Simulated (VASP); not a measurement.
The VASP input:

POSCAR:
```
InSb
1.0
    0.0000000000      3.2391000000      3.2391000000
    3.2391000000      0.0000000000      3.2391000000
    3.2391000000      3.2391000000      0.0000000000
In Sb
1 1
Direct
    0.0000000000      0.0000000000      0.0000000000
    0.2500000000      0.2500000000      0.2500000000
```

INCAR.step1:
```
PREC     = Accurate       # precision mode
ENCUT    = 520            # plane-wave cutoff, eV
EDIFF    = 1E-5           # SCF threshold, eV
ISMEAR   = 0              # smearing method
SIGMA    = 0.02           # smearing width, eV
LREAL    = F              # projectors in reciprocal space
LASPH    = T              # aspherical terms in the spheres
NELM     = 100            # most SCF steps
ALGO     = Normal         # electronic algorithm
ISIF     = 2              # what is computed and relaxed
LWAVE    = T              # write WAVECAR
LCHARG   = F              # write CHGCAR
NBANDS   = 16             # bands
GGA      = PE             # functional
```

INCAR.step2:
```
PREC     = Accurate       # precision mode
ENCUT    = 520            # plane-wave cutoff, eV
EDIFF    = 1E-6           # SCF threshold, eV
ISMEAR   = 0              # smearing method
SIGMA    = 0.02           # smearing width, eV
LREAL    = F              # projectors in reciprocal space
LASPH    = T              # aspherical terms in the spheres
NELM     = 100            # most SCF steps
ALGO     = Normal         # electronic algorithm
ISIF     = 2              # what is computed and relaxed
LWAVE    = F              # write WAVECAR
LCHARG   = F              # write CHGCAR
GGA      = PE             # functional
LHFCALC  = T              # exact exchange
HFSCREEN = 0.2            # screening, 1/A
PRECFOCK = Fast         
NBANDS   = 16             # bands
ISTART   = 1
```

KPOINTS:
```
Automatic mesh
0
Gamma
  6 6 6
```

KPOINTS_OPT:
```
path GXWKGLUWLK,UX
12
line-mode
reciprocal
 0.0000000000  0.0000000000  0.0000000000  G
 0.5000000000  0.0000000000  0.5000000000  X

 0.5000000000  0.0000000000  0.5000000000  X
 0.5000000000  0.2500000000  0.7500000000  W

 0.5000000000  0.2500000000  0.7500000000  W
 0.3750000000  0.3750000000  0.7500000000  K

 0.3750000000  0.3750000000  0.7500000000  K
 0.0000000000  0.0000000000  0.0000000000  G

 0.0000000000  0.0000000000  0.0000000000  G
 0.5000000000  0.5000000000  0.5000000000  L

 0.5000000000  0.5000000000  0.5000000000  L
 0.6250000000  0.2500000000  0.6250000000  U

 0.6250000000  0.2500000000  0.6250000000  U
 0.5000000000  0.2500000000  0.7500000000  W

 0.5000000000  0.2500000000  0.7500000000  W
 0.5000000000  0.5000000000  0.5000000000  L

 0.5000000000  0.5000000000  0.5000000000  L
 0.3750000000  0.3750000000  0.7500000000  K

 0.6250000000  0.2500000000  0.6250000000  U
 0.5000000000  0.0000000000  0.5000000000  X
```

System: zincblende InSb, space group F-43m (No. 216), 2 atoms in the primitive cell.

Level of theory: HSE06, VASP PAW PBE potentials, release 64 (In_d, Sb), no spin polarisation, no spin-orbit coupling, 6×6×6 k mesh, 520 eV cutoff, Gaussian smearing of 0.02 eV; code VASP 6.6.1.

What does the calculation give for the electronic structure? The path is Γ–X–W–K–Γ–L–U–W–L–K|U–X.

The material is gapped. The gap along this path is 0.54 eV and direct: both edges lie at Γ. Three bands meet at the valence-band top at Γ: it is triply degenerate (spin aside). The top valence band spans 2.9 eV and the lowest conduction band 3.8 eV. The direct gaps are 4.30 eV at K, 4.36 eV at X and 7.28 eV at W.

The PAW data sets were made with another functional. Spin-orbit coupling is left out, which matters for Sb and In. The cell was derived from a database entry in an earlier step, so it needn't be the measured one.

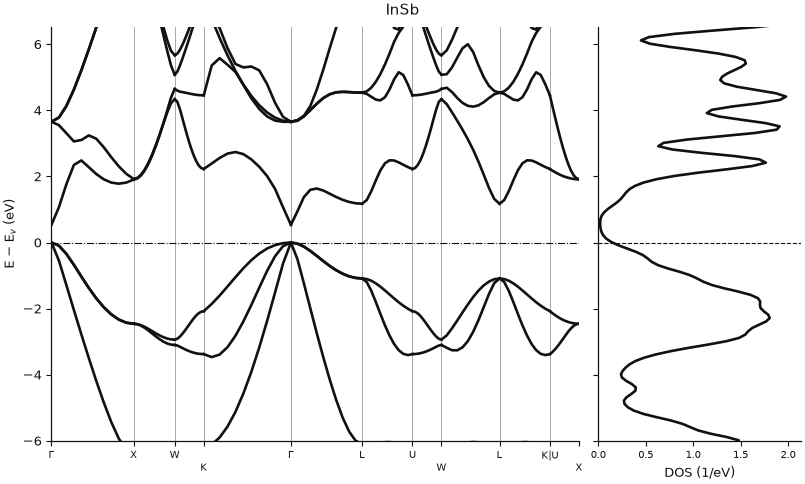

Band structure and density of states. Energies are counted from the top of the valence band. The DOS curve is built from the levels of the k mesh with Gaussians 0.55 eV wide, which also blur the band edges; ripples of that width can come from the mesh.

Time and hardware: the HSE06 band structure behind this (2 atoms in its input) took 1.8 h on one MPI rank of Intel Xeon 6975P-C (Granite Rapids). Command: `mpirun -np 1 vasp_std > vasp.out`. The host was shared with other jobs.
